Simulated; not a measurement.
System: antifluorite-type Mg₂Si, space group Fm-3m (No. 225), 3 atoms in the primitive cell, relaxed with r2SCAN; cubic a = 6.338 Å. Starting point: PBE, built-in PAW set, no spin polarisation, no spin-orbit coupling, 4×4×4 k mesh, 420 eV cutoff, fixed occupations. Many-body step: G0W0 with empty bands 189, screening cutoff 120 eV and frequency treatment contour deformation.

In PBE the smallest gap over these k points is 0.17 eV, with direct gaps of 1.91 eV at Γ, 1.97 eV at L and 2.13 eV at X.

> What does G0W0 give?

Over the k points that were corrected, the smallest gap goes from 0.17 eV in PBE (Γ to X) to 0.50 eV in G0W0 (Γ to X), a change of +0.33 eV. Counted from the valence top, the lowest empty level moves by +0.49 eV at Γ, +0.51 eV at L and +0.33 eV at X; over the 6 points that were corrected the shifts run from +0.33 to +0.51 eV: a spread of 0.18 eV on a mean of 0.45 eV, so one scissor shift doesn't describe this level. Only two empty levels a point were corrected, so a higher one could drop under them. Down to 2.6 eV under the top, the filled levels keep their spacing within a few percent.

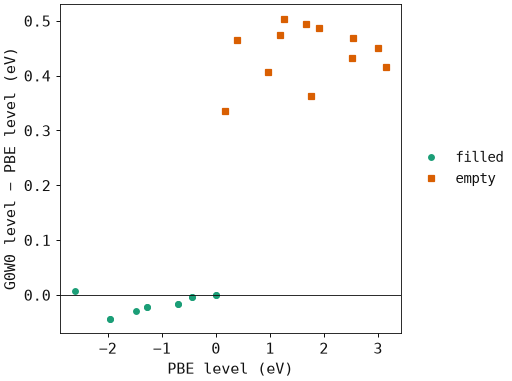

Change of each level from PBE to G0W0 against its PBE energy, both sets counted from their own valence top.

| k point | PBE direct gap (eV) | G0W0 direct gap (eV) |
| --- | --- | --- |
| Γ | 1.91 | 2.40 |
| L | 1.97 | 2.49 |
| X | 2.13 | 2.50 |

The k mesh is coarse (spacing up to 0.43 Å⁻¹), so the values aren't converged. The GW screening of so narrow a gap isn't settled on this k mesh. The cell comes from a database of computed structures, and whether it is the stable form of this composition wasn't checked. Bands, cutoffs and mesh are finite, so these values aren't at the basis limit.

Run time: the run behind this (3 atoms in its input) took 11 s of wall time on 2 threads of Intel Xeon Platinum 8488C (Sapphire Rapids), with a peak memory of 0.46 GiB. Launch command: `dft run input.yaml --threads 2 --pin off --max-ram 2211MiB --backend cpu --events-out ev --progress --plain --runs-dir out`. The host was shared with other jobs. The program was a development build.
